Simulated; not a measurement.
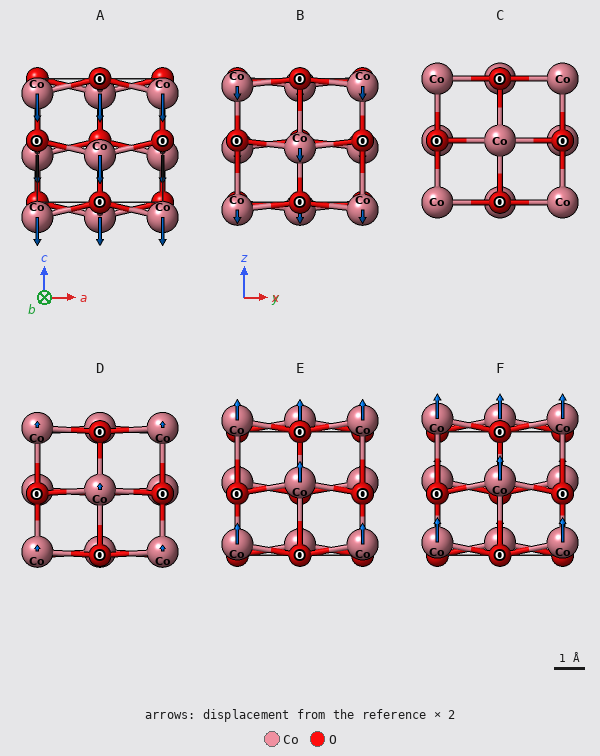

Frames of a one-coordinate scan of solid CoO (I4/mmm). Style: ball-and-stick. Shown: the larger cell on standard axes (4 times the calculation's cell), along the b axis. Blue arrows: displacements from the reference.

Theory: DFT PBE, scalar-relativistic, plane waves, PAW. Set-up: plane-wave cutoff 420 eV; k-point mesh 22 × 22 × 22; occupations gaussian; smearing width 0.15 eV; collinear spin. Energies (free energies at the smearing named) are counted from the cell as listed in its source, which wasn't relaxed.

**Which coordinate changes from frame to frame?**

The whole Co sublattice is shifted rigidly, along Cartesian [0 0 1], all else fixed. In the frames the displacement is −0.50 Å (A), −0.25 Å (B), 0.00 Å (C), 0.125 Å (D), 0.375 Å (E), 0.4375 Å (F). Their energies are 1033 meV/cell, 117 meV/cell, 0 meV/cell, 19 meV/cell, 398 meV/cell, 657 meV/cell.

Cost: 5 of the runs behind this (PBE single point; inputs of 2 atoms) took 1.9 to 2.3 min of wall time each (median 1.9 min), on one thread of Arm Neoverse V2. The hosts were shared, and the program was a development build.
